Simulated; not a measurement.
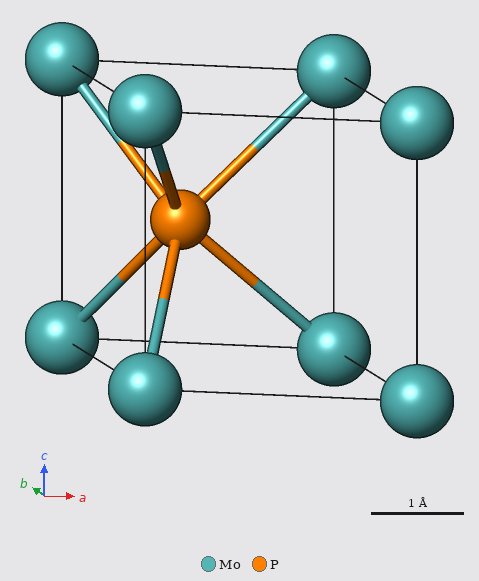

Normal modes of crystalline MoP relaxed at 40 GPa, at the zone centre. The picture is a ball-and-stick view of the cell of the calculation, seen slightly off an axis.

These are results of DFT PBEsol, scalar-relativistic, plane waves, PAW, not measurements.

Input file:
```yaml
crystal:
  lattice:
    - [3.0429442814, 0.0, 0.0]
    - [-1.5214721407, 2.63526705, 0.0]
    - [0.0, 0.0, 3.0968487539]
  atoms:
    - { symbol: Mo, position: [0.0, 0.0, 0.0] }
    - { symbol: P, position: [0.3333333333, 0.6666666667, 0.5] }
basis:
  ecutwfc: 420
kpoints:
  mp_grid: { grid: [18, 18, 14] }
hamiltonian:
  xc: pbesol
scf:
  occupations: { method: fermi_dirac, width: 0.15 }
output:
  eigenvalues: true
phonons:
  method: dfpt
  eigenvectors: true
```

Run as
```bash
dft run input.yaml --threads 1 --pin off --max-ram 3072MiB --backend cpu --events-out ev --progress --plain --runs-dir out
```

The frequencies depend somewhat on the k-mesh and the smearing.

**Which optical modes does it have, at what frequencies, and is it stable there?**

The calculation's cell holds 2 atoms, so there are 3 optical modes, in 2 levels. The optical modes span E′ + A₂″. No level is unstable.

```
level  symmetry  frequency (cm⁻¹)                    activity
    1        E′               480  infrared- and Raman-active
    2       A₂″               515             infrared-active
```

In this calculation the crystal has no gap, so free carriers would screen its infrared response.

The modes drawn as arrows (one member of each degenerate set):

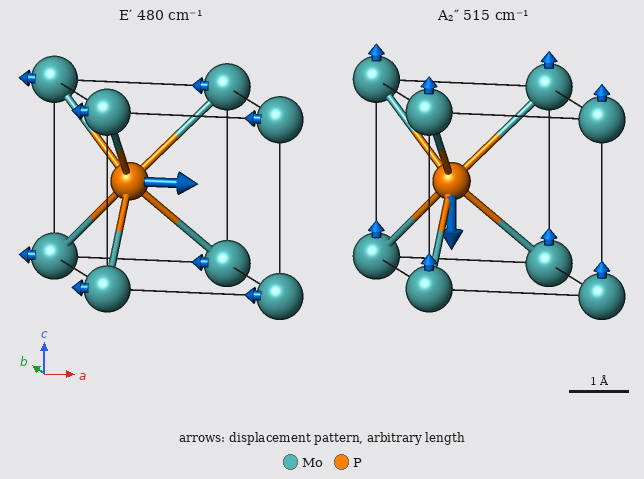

The PBEsol phonon run behind this took 2.1 min (wall time) on one thread of Arm Neoverse V1, with a peak memory of 0.95 GiB. The host was shared with other jobs. The program was a development build.
